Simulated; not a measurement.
The calculation's input:

```
crystal:
  lattice:
    - [-1.5991747834, 1.5991747834, 1.59121869]
    - [1.5991747834, -1.5991747834, 1.59121869]
    - [1.5832625966, 1.5832625966, -1.59121869]
  atoms:
    - { symbol: Al, position: [0.0, 0.0, 0.0] }
hamiltonian:
  xc: pbesol
  pseudopotentials: { kind: paw }
kpoints:
  mp_grid: { grid: [10, 10, 10] }
  band_path:
    path:
      - [[0.0, 0.0, 0.0], [0.0, 0.0, 0.5], [-0.5, 0.5, 0.5], [-0.5, 0.5, 0.0], [0.0, 0.0, 0.0], [-0.5000187508, -0.5000187508, 0.5000187508], [-0.247499875, -0.247499875, 0.747499875], [0.0, 0.0, 0.5]]
      - [[-0.5000187508, -0.5000187508, 0.5000187508], [-0.752500125, 0.247499875, 0.252500125], [-0.5, 0.5, 0.0]]
      - [[-0.5, 0.0, 0.5], [0.0, 0.0, 0.0]]
    npoints: 14
scf:
  occupations: { method: fermi_dirac, width: 0.05 }
  n_extra_bands: 6
output:
  forces: true
  stress: true
  eigenvalues: true
  fatbands: false
  write_density: true
  write_potential: true
  elf: true
  volumetric_format: npy
```

Launched as:

```sh
dft run input.yaml --threads 2 --pin off --max-ram 5632MiB --backend cpu --events-out ev --progress --plain --runs-dir out
```

Below, planes, directions and counts refer to the conventional cell (a = 3.18 Å, b = 4.48 Å, c = 4.52 Å, α = 90.00°, β = 90.00°, γ = 90.00°).

Space group Fmmm; a cell that goes back to a database of computed crystals (as listed there, or changed since), not necessarily the ambient phase; computed pressure about 3 GPa in this cell.

The calculation used an electronic-structure code, Kohn-Sham DFT of a periodic cell, PBEsol, built-in PAW.

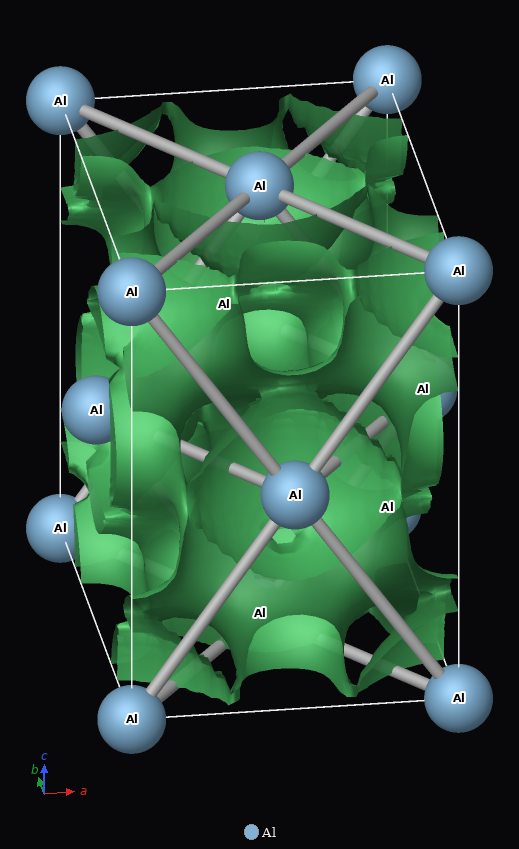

Al. Isosurface of the ELF at 0.55 (green), seen at an oblique angle. Core shells and regions of very low density are left out. Sticks mark near contacts.

> What do the ELF domains correspond to?

The surface consists of one network that runs through the whole crystal, counted in one cell of 4 atoms. Regions shared between cells count once. There are no localised bonds or lone pairs at this value. Along the contacts the grid gives the following. Al–Al (2.75 Å): the ELF peaks at about 0.65 between the atoms.

> Does the calculation make it a metal, or give it a gap?

It is metallic or semimetallic at this level of theory: no gap opens.

Timing: the PBEsol band structure behind this took 1.2 s (wall time) on 2 threads of Arm Neoverse V2, with a peak memory of 0.25 GiB. The host was shared with other jobs. The program was a development build.
